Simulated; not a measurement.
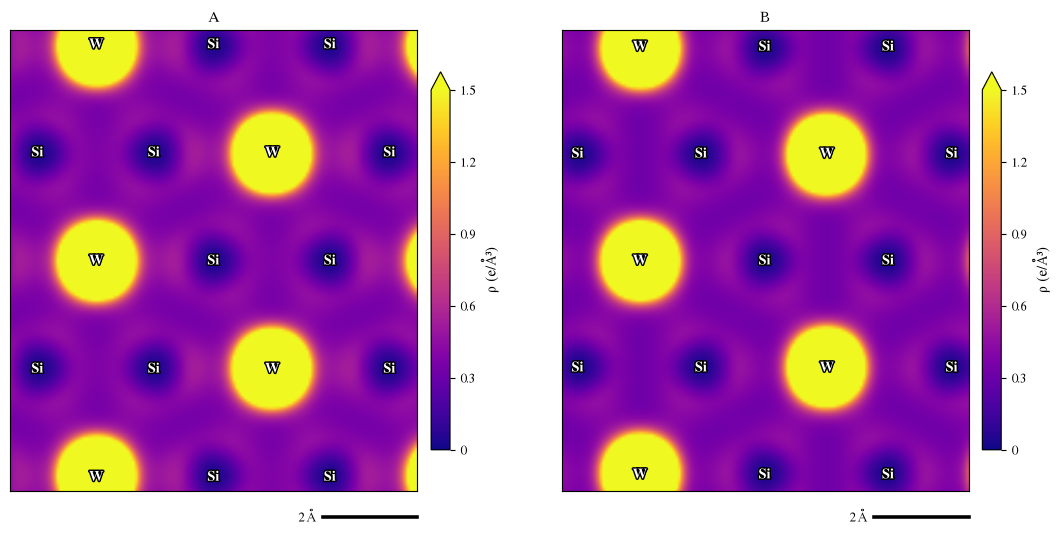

Si₂W. The valence electron density of two cells that differ in size and shape, on the (110) plane of each (indices in the axes of the calculation cell), at one length scale and on one colour scale; one has 13.0 and the other 13.5 Å³ an atom.

Space group I4/mmm.

The calculation used an electronic-structure code, DFT r2SCAN, scalar-relativistic, plane waves, PAW.

The density is the valence pseudo-density of a PAW calculation; it isn't the true density close to the nuclei.

**Which panel shows the smaller cell, and what does the compression change?**

Panel A is the smaller cell, by 4 % in volume. From the larger cell to the smaller, the shortest Si–W contact goes from 2.61 to 2.49 Å, and the density at its midpoint from 0.43 to 0.5 e/Å³; the pressure goes from −2.6 to 10 GPa.

Time and hardware: of two timed runs behind this (r2SCAN cell relaxation), the shorter took 3.7 min of wall time and the longer 4.6 min, on one thread of Intel Xeon at 2.5 GHz (Skylake/Cascade Lake). Shared hosts; development build.
